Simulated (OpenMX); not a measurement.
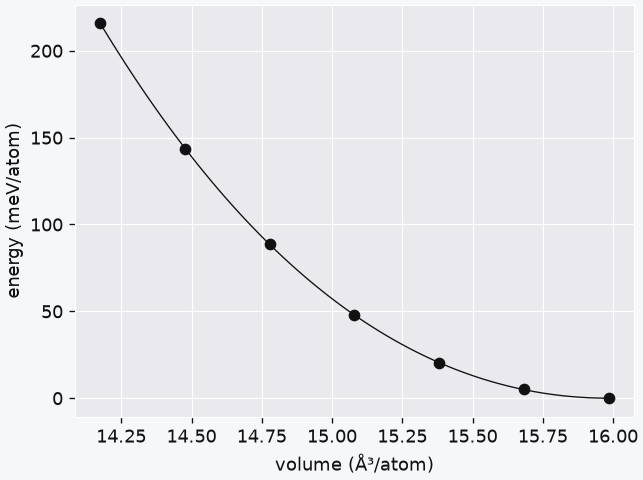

The plot gives the computed energy against volume for Pt, space group Fm-3m (No. 225).

Cell as given: a = 2.773 Å, b = 2.773 Å, c = 2.773 Å, α = 60.00°, β = 60.00°, γ = 60.00°; 1 atom.

Computed with OpenMX 3.8.5: DFT in numerical atomic orbitals with pseudopotentials, no spin polarisation; energies at scaled volumes of the given cell, shape and fractions fixed, counted from the fit's minimum, third-order Birch-Murnaghan fit. Level: PBE.

- k mesh: 13×13×13
- occupations: Fermi–Dirac
- smearing width: 0.05 eV
- potentials: OpenMX 2013 PBE set
- program settings: basis quick, basis files Pt Pt7.0-s3p2d2, grid cutoff 5442.28 eV, grid points 27-27-27

The numbers behind the figure:

| volume (Å³/atom) | energy (meV/atom) |
| --- | --- |
| 14.18 | 216 |
| 14.48 | 144 |
| 14.78 | 89 |
| 15.08 | 48 |
| 15.38 | 20 |
| 15.68 | 5 |
| 15.98 | 0 |

Limits of the calculation: the fit and the printed pressures may not fully agree, or the minimum may lie near the end of the range; spin-orbit coupling left out, heavy elements.

Timing: 7 of the runs behind this (PBE single point) took 1.8 to 2.6 min of wall time each (median 2.5 min), on one thread of Intel Xeon Platinum 8259CL (Skylake/Cascade Lake). Launch command: `openmx Pt.dat -nt 1 > Pt.std`. The hosts were shared with other jobs.
